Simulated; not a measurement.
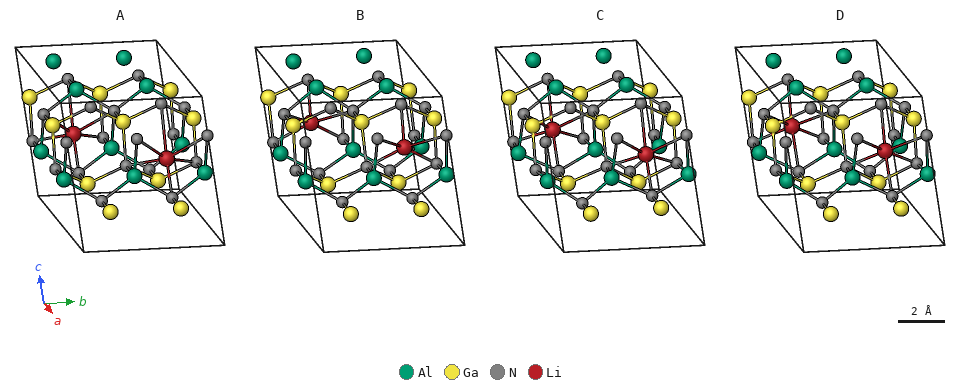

4 geometries from one relaxation of a defect cell of composition LiAl₄Ga₄N₈, in shuffled order. A ball-and-stick model of the larger cell on standard axes (2 times the calculation's cell) (origin shifted), seen slightly off an axis.

Case: Li interstitial, charge +0, atoms relaxed.

The calculation used an electronic-structure code, DFT PBE, scalar-relativistic, plane waves, PAW. (plane-wave cutoff 420 eV; k-point mesh 2 × 2 × 2; occupations gaussian; smearing width 0.02 eV; mesh shifted by (0.5, 0.5, 0.5); collinear spin; atoms relaxed in a fixed cell; force threshold 0.02 eV/Å; at most 60 steps)

Q: Order the frames from highest to lowest energy.

A: A, C, D, B. They are steps 0, 2, 3, 7, at +2.312 eV per cell of the calculation, +0.422 eV per cell of the calculation, +0.148 eV per cell of the calculation relative to the last. The largest move is that of the Li atom, 0.63 Å roughly along [−1 0 3]. By element the largest moves are Li 0.63 Å, Al 0.14 Å, N 0.12 Å, Ga 0.11 Å. The cell stays as it was. Near-neighbour distances that change, for instance: Li–N 1.945 → 2.615 Å, Li–N 2.511 → 1.914 Å, Al–Li 1.814 → 2.327 Å, Ga–Li 2.776 → 2.353 Å. Bonds break: Li–N (1.95 → 2.61 Å). Bond angles that change, for instance: Ga–N–Li 87.4° → 72.7°, Ga–N–Li 161.7° → 176.1°, Ga–N–Li 122.3° → 133.1°. The energy falls by 2.312 eV per cell of the calculation in 7 geometry steps. Largest force component: 5.6 eV/Å at the start, 0.0035 eV/Å at the end. The program noted that the starting moments weren't kept. Cost: 37 s on 4 threads of Intel(R) Xeon(R) Platinum 8259CL CPU @ 2.50GHz (Skylake/Cascade Lake), on a shared host, peak memory 0.69 GiB.

Limits of the set-up: the k-point mesh is coarse for a cell with partly filled bands; the periodic images lie only 6.0 Å apart, so the values are limited by the cell's size.
